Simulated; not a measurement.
System: MgO, space group P6_3mc (No. 186).

The given structure:
```yaml
crystal:
  lattice:
    - [3.30779, 0.00000, 0.00000]
    - [-1.65389, 2.86463, 0.00000]
    - [0.00000, 0.00000, 4.98288]
  atoms:
    - { symbol: Mg, position: [0.66667, 0.33333, 0.50216] }
    - { symbol: Mg, position: [0.33333, 0.66667, 0.00216] }
    - { symbol: O, position: [0.66667, 0.33333, 0.90244] }
    - { symbol: O, position: [0.33333, 0.66667, 0.40244] }
```

Computed with an electronic-structure code: Born effective charges by linear response at the zone centre, in units of the proton charge, Cartesian axes of the given cell; plane-wave DFT, no spin polarisation. Level: PBE.

```tsv
setting	value
k mesh	8×8×6
occupations	fixed
potentials	built-in PAW
wave cutoff	420 eV
density cutoff	1680 eV
program settings	xc grid level 2, xc grid task dfpt_response
```

What does the calculation give for the mean Born effective charge of each atom? The cases: Mg 1; Mg 2; O 1; O 2.

All are equal in size, 1.84 e, and the charges add up to 0.00 e. The diagonal components of each atom differ by at most 0.11 e.

```tsv
atom	mean Born effective charge (e)	Born charge xx (e)	Born charge zz (e)
Mg 1	1.836	1.798	1.912
Mg 2	1.836	1.798	1.912
O 1	-1.836	-1.798	-1.912
O 2	-1.836	-1.798	-1.912
```

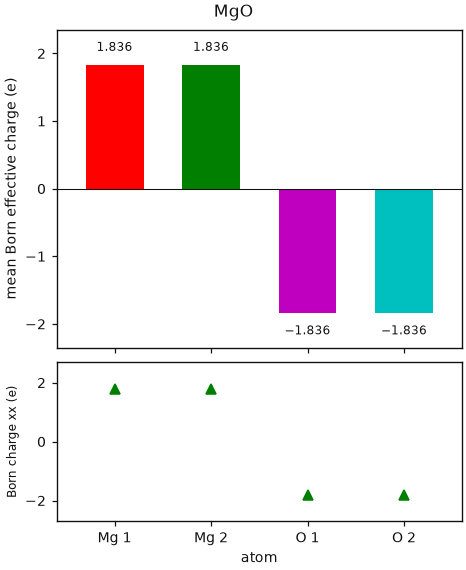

Run time: a run of the PBE phonon calculation behind this took 86 s (wall time) on one thread of Intel Xeon at 2.3 GHz, with a peak memory of 0.76 GiB. Command: `dft run input.yaml --threads 1 --pin off --max-ram 3584MiB --backend cpu --events-out ev --progress --plain --runs-dir out`. The host was shared, so the time is rough. The program was a development build.
